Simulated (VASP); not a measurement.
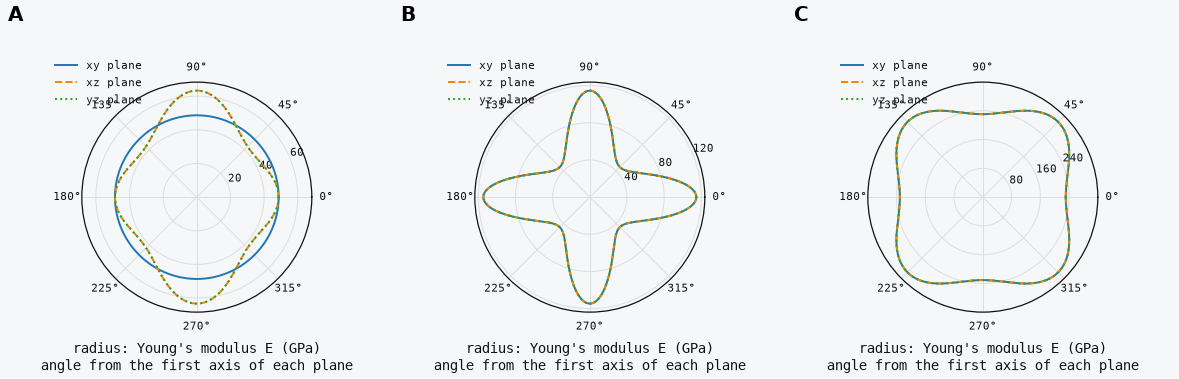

Each panel shows the Young's modulus as a function of direction in the xy, xz and yz planes for one of these solids: CdS, P6_3mc (No. 186), 26.2 Å³/atom; MgO, Fm-3m (No. 225), 9.6 Å³/atom; SnTe, Fm-3m (No. 225), 32.9 Å³/atom.

Computed with VASP 6.6.1: plane-wave DFT, no spin polarisation; elastic constants in Voigt order on the axes of the given cell. Level: PBE.

Which panel belongs to which solid?

A is CdS (E along x, y, z: 48.6, 48.6, 63.3 GPa); B is SnTe (E along x, y, z: 115, 115, 115 GPa); C is MgO (E along x, y, z: 231, 231, 231 GPa).

For SnTe, limits of the calculation: imaginary modes.

Timing: 3 timed runs behind this (PBE elastic-constant) took 3.1 to 56 min of wall time each, on 1 to 2 MPI ranks of AMD EPYC 9R14 (Zen 4) or Intel Xeon 6975P-C (Granite Rapids). Shared hosts.
